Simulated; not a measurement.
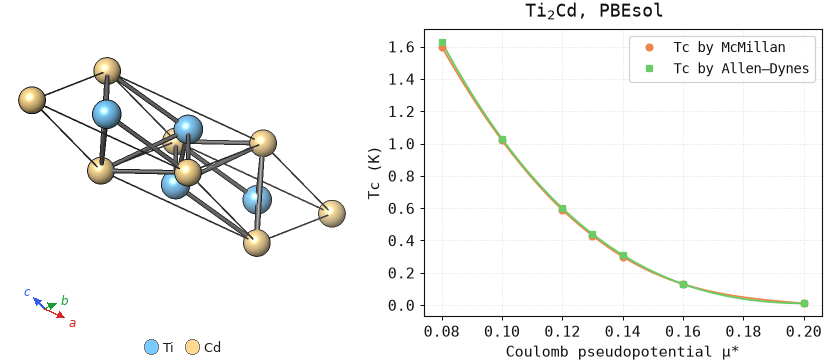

**Figure.** Tc by McMillan and Tc by Allen–Dynes against Coulomb pseudopotential μ* for Ti₂Cd, space group I4/mmm (No. 139). The cell is drawn beside the plot.

The Tc by McMillan falls from 1.60 K at Coulomb pseudopotential μ* 0.08 to 0.01 K at 0.20. The Tc by Allen–Dynes falls from 1.63 K at Coulomb pseudopotential μ* 0.08 to 0.01 K at 0.20. The electron-phonon coupling λ is 0.395. The logarithmic mean phonon energy is 22.6 meV. The density of states at the Fermi level, per spin, is 1.25 1/eV/cell.

How it was computed, with an electronic-structure code: plane-wave density functional theory, PAW datasets, Methfessel-Paxton smearing 0.2 eV: electron-phonon coupling from a displaced supercell and closed forms of the transition temperature against the Coulomb pseudopotential; spin fluctuations left out. Level: PBEsol, no spin polarisation.

PAW set soft_2; wave cutoff 420 eV; k mesh 16×16×16; supercell (2, 2, 2); fine mesh 32×32×32.

Cell as given: a = 6.938 Å, b = 6.938 Å, c = 6.938 Å, α = 156.56°, β = 156.56°, γ = 33.39°; 3 atoms.

Limits of the calculation: not converged in the fine mesh; small supercell, couplings not converged in it.

The PBEsol phonon run behind this took 27 min on 8 threads of Arm Neoverse V1, with a peak memory of 12 GiB. Launch command: `dft run input.yaml --threads 8 --pin off --max-ram 15360MiB --backend cpu --events-out ev --progress --plain --runs-dir out`. The host was shared, so the time is rough. The program was a development build.
